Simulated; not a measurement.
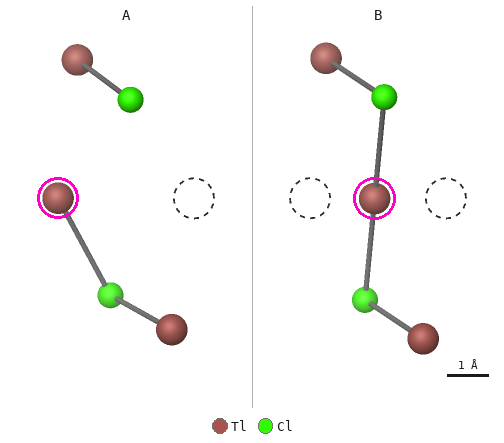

A vacancy jump of thallium in TlCl (Cmcm phase), in a neutral cell with 23 atoms, whose images lie 9.3 Å apart. One frame is the relaxed vacancy; in the other the neighbouring Tl atom (ringed) was set half-way along its jump of 3.55 Å and all atoms were relaxed in the symmetry of that start. Dashed circles mark empty sites. The picture is a ball-and-stick view of the slice 3.8 Å thick through the jump, out to 4.2 Å from its middle, seen across the jump.

Computed with an electronic-structure code, DFT PBEsol, scalar-relativistic, plane waves, PAW. Set-up: plane-wave cutoff 420 eV; k-point mesh 4 × 4 × 4; occupations gaussian; smearing width 0.05 eV; no spin polarisation; atoms relaxed in a fixed cell; force threshold 0.02 eV/Å.

Question: What does the half-way point cost?

Answer: Frame B is the half-way start after relaxation. It lies 0.28 eV above the relaxed vacancy. The atom stays half-way, on the straight line. The symmetry of the start was kept and can hold it there, so for a path with one hump at the middle this is the barrier or an upper bound to it. There it has 4 Cl as nearest neighbours, the closest at 3.04 Å. Both cells are metallic on the mesh.

Limits of the set-up: the cell has an odd number of electrons but was run without spin polarisation.

Cost: of two of the runs behind this (PBEsol relaxation; inputs of 23 atoms), the shorter took 2.2 min of wall time and the longer 2.3 min, on 4 threads of Intel Xeon 6975P-C (Granite Rapids). Launch command: `dft run input.yaml --threads 4 --pin off --max-ram 9216MiB --backend cpu --events-out ev --progress --plain --runs-dir out`. The hosts were shared with other jobs. The program was a development build.
